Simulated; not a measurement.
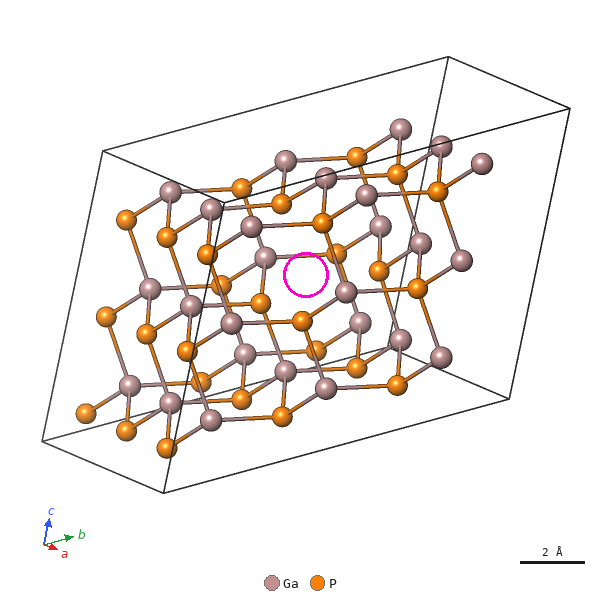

Ball-and-stick representation of a periodic structure, projected slightly off an axis. The wireframe shows the supercell. The host is GaP, in a cell of 54 sites, and the cell is neutral. A ring marks the defect's site.

What kind of defect was put in?

Answer. A gallium vacancy. Around the empty site lie four P at about 2.4 Å.

Method used: DFT PBE, scalar-relativistic, plane waves, PAW. It ran with E_cut = 420 eV, k-point mesh 1×1×1, Gaussian smearing of 0.01 eV, collinear spins.

Does the defect carry a magnetic moment?

Answer. Yes, a net moment of 3.0 μB per cell in this solution.

The atoms were relaxed in the host's cell with the program, DFT PBE, scalar-relativistic, plane waves, PAW.

The PBE relaxation behind this (53 atoms in its input) needed 1.9 min of wall time on 4 threads of Arm Neoverse N1, with a peak memory of 2.1 GiB. The machine was shared, so the time is rough. The program was a development build.
